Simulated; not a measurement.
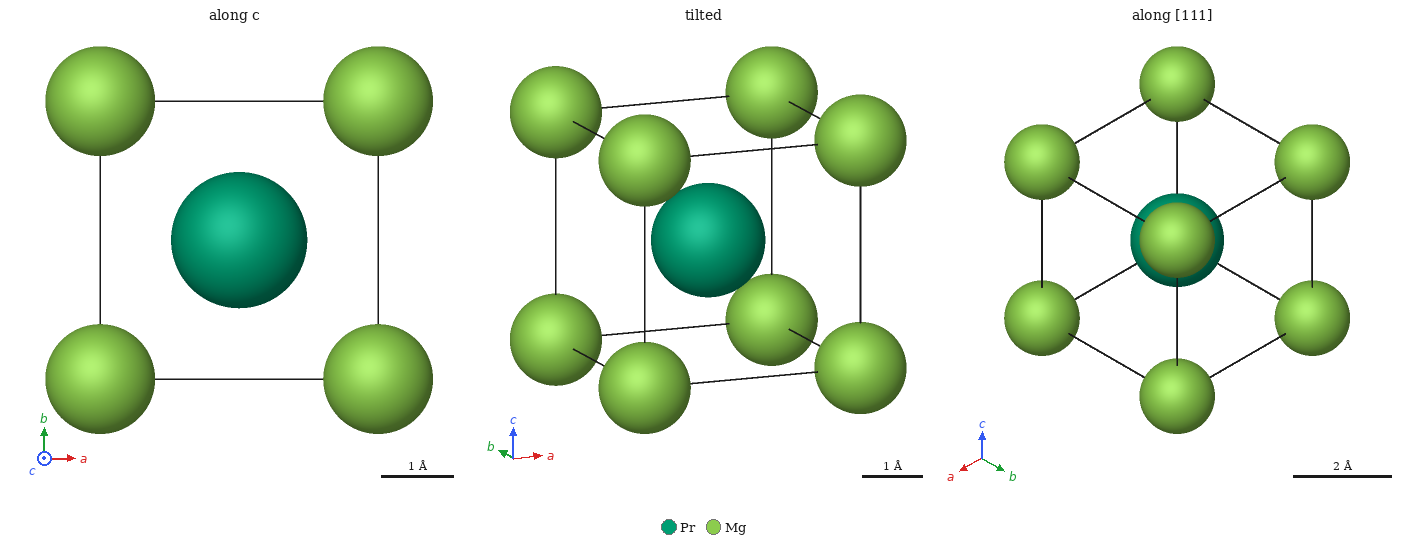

We look at a spheres-only model of the crystal along the c axis, slightly off an axis and along [111]. The wireframe shows the conventional unit cell.

**Count the atoms and give the formula.**

PrMg. The cell holds 1 Pr, 1 Mg, counting shared atoms by their share.

**State the space group and its number.**

Pm-3m (No. 221), with Pr on 1b and Mg on 1a.

**Which prototype does it follow?**

Caesium chloride (CsCl, B2) type.

The structure comes from a structure as deposited in the Crystallography Open Database. The cell was then strained or its atoms displaced on purpose. The program was used for an electronic-structure calculation on it.

Cost: the run behind this (2 atoms in its input) needed 75 s of wall time on one thread (processor not recorded). The program was a development build.
